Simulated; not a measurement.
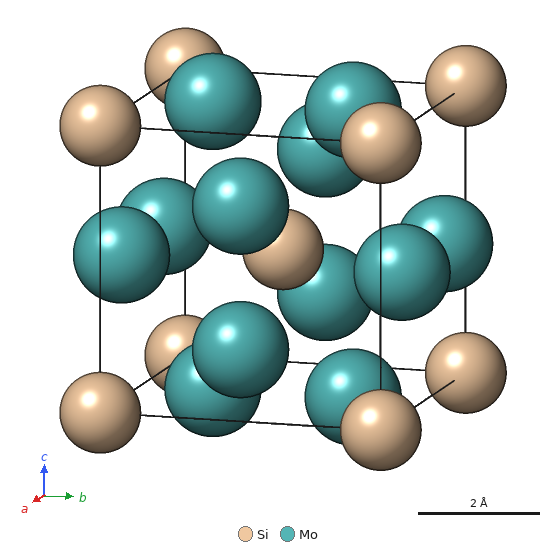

We look at a spheres-only model of the crystal slightly off an axis. The simulation cell is outlined; an atom on or near a face, edge or corner is repeated at each equivalent position.

Setup: DFT, PAW plane waves, r2SCAN; plane waves up to 500 eV, the zone sampled with 7×7×7 points, Fermi-Dirac smearing of 0.1 eV, no spin polarisation.

Q: How are the electrons shared out in a Bader analysis?

A: Si -0.62 e; Mo +0.21 e.

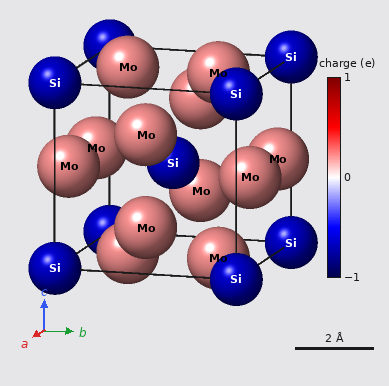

The atoms coloured by those charges.

The model was built from a structure as deposited in the Crystallography Open Database, scaled to 96.8 % of the listed volume. Atoms and cell were optimised with DFT, PAW plane waves, r2SCAN.

The run behind this (8 atoms in its input) took 83 s (wall time) on 2 threads of Arm Neoverse V1, with a peak memory of 0.66 GiB. The host was shared with other jobs. The program was a development build.
